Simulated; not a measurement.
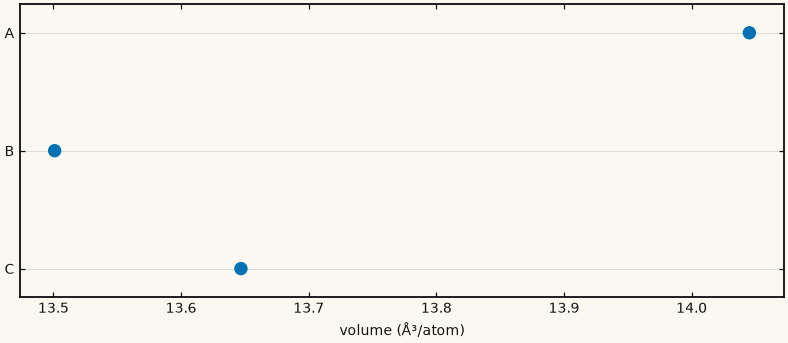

The picture above shows the volume by functional for Rh, space group Fm-3m (No. 225). The labels are replaced by letters. In alphabetical order the cases are: PBE; PBE+D3(BJ); PBEsol.

Cell as given: a = 2.712 Å, b = 2.712 Å, c = 2.712 Å, α = 60.00°, β = 60.00°, γ = 60.00°; 1 atom.

Calculation: volume and cell lengths of one structure relaxed by several density functionals; plane waves with PAW datasets, Γ-centred k mesh. All runs: no spin polarisation.

- occupations: Gaussian
- smearing width: 0.1 eV

The space group named is that of the starting cell.

> Which letter stands for which functional?

A: PBE (14.0 Å³/atom); B: PBEsol (13.5 Å³/atom); C: PBE+D3(BJ) (13.6 Å³/atom).

Time and hardware: 3 of the runs behind this took 2.2 to 13 s of wall time each, on 1 to 4 threads of Arm Neoverse V1 or Arm Neoverse V2. The hosts were shared with other jobs. The program was a development build.
